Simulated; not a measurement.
Consider BaSi3Pt.

Input

```
crystal:
  lattice:
    - [-2.2199268317, 2.2199268317, 5.042779637]
    - [2.2199268317, -2.2199268317, 5.042779637]
    - [2.2199268317, 2.2199268317, -5.042779637]
  atoms:
    - { symbol: Ba, position: [0.6010171059, 0.6010171059, 0.0] }
    - { symbol: Si, position: [0.9943464747, 0.9943464747, 0.0] }
    - { symbol: Si, position: [0.3571510963, 0.8571510963, 0.5] }
    - { symbol: Si, position: [0.8571510963, 0.3571510963, 0.5] }
    - { symbol: Pt, position: [0.2491332368, 0.2491332368, 0.0] }
basis:
  ecutwfc: 420
kpoints:
  mp_grid: { grid: [12, 12, 12] }
  band_path:
    path:
      - [[0.0, 0.0, 0.0], [0.0, 0.0, 0.5], [0.25, 0.25, 0.25], [0.0, 0.5, 0.0], [0.0, 0.0, 0.0], [0.5, 0.5, -0.5], [0.29844817, 0.70155183, -0.29844817]]
      - [[-0.29844817, 0.29844817, 0.29844817], [0.0, 0.0, 0.0]]
      - [[0.0, 0.0, 0.5], [-0.09689633, 0.09689633, 0.5]]
      - [[0.5, 0.5, -0.09689633], [0.5, 0.5, -0.5]]
    npoints: 10
hamiltonian:
  xc: pbe
scf:
  occupations: { method: gaussian, width: 0.1 }
output:
  forces: true
  stress: true
  eigenvalues: true
  populations: true
  dos: { projected: true, de: 0.02 }
  bader: false
  write_density: true
  write_potential: true
  elf: true
  volumetric_format: npy
magnetization:
  noncollinear: true
  spin_orbit: true
```

Launched as:

```sh
dft run input.yaml --threads 2 --pin off --max-ram 5120MiB --backend cpu --events-out ev --progress --plain --runs-dir out
```

Below, planes, directions and counts refer to the conventional cell (a = 4.44 Å, b = 4.44 Å, c = 10.09 Å, α = 90.00°, β = 90.00°, γ = 90.00°).

Space group I4mm; a structure from a database of computed crystals, not necessarily the ambient phase.

Computed with DFT PBE, spin-orbit coupling, plane waves, PAW.

Question: What can the converged valence pseudo-density and electron localisation function tell about the bonding?

Answer: Si–Pt (2.47 Å): ρ at the midpoint is about 0.56 e/Å³; the ELF peaks at about 0.80 in the valence shell of Si, 0.8 Å from its nucleus, and is about 0.50 at the midpoint.
Ba–Si (3.31 Å): ρ is about 0.12 e/Å³ halfway; the ELF peaks at about 0.65 in the valence shell of Si, 1.0 Å from its nucleus, and drops to about 0.10 between the two atoms.
Si–Pt (2.57 Å): ρ at the midpoint is about 0.47 e/Å³; the ELF peaks at about 0.80 in the valence shell of Si, 0.8 Å from its nucleus, and drops to about 0.30 between the two atoms.
Ba–Si (3.41 Å): ρ at the midpoint is about 0.1 e/Å³; the ELF peaks at about 0.65 in the valence shell of Si, 0.9 Å from its nucleus, and drops to about 0.10 between the two atoms.

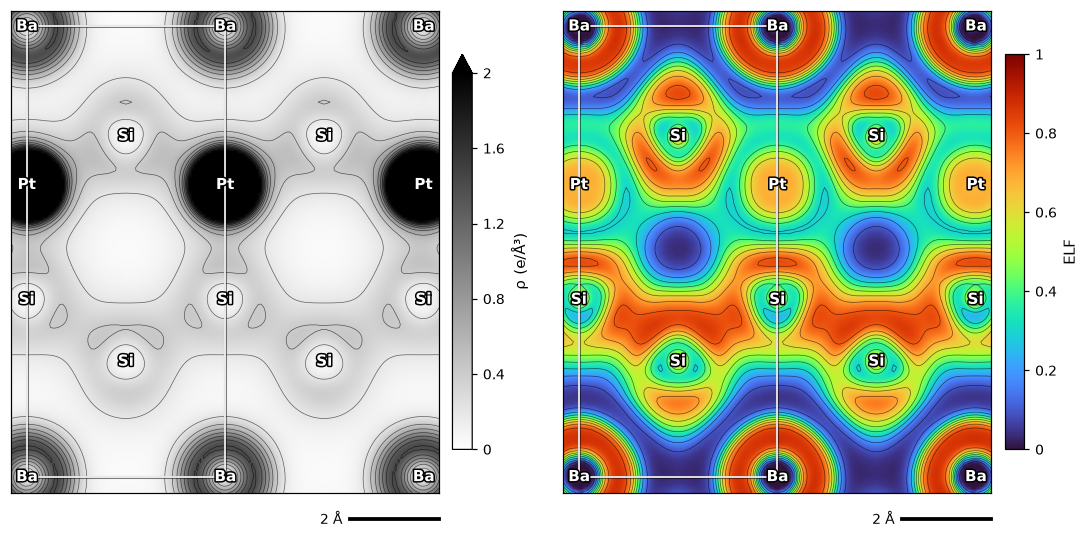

Computed valence pseudo-density and electron localisation function on the (100) plane of the conventional cell, in this order. 

The density is the valence pseudo-density of a PAW calculation; it isn't the true density close to the nuclei.

The PBE single point with spin-orbit coupling behind this (5 atoms in its input) needed 3.6 min of wall time on 2 threads of Arm Neoverse V2, with a peak memory of 1.5 GiB. The host was shared, and the program was a development build.
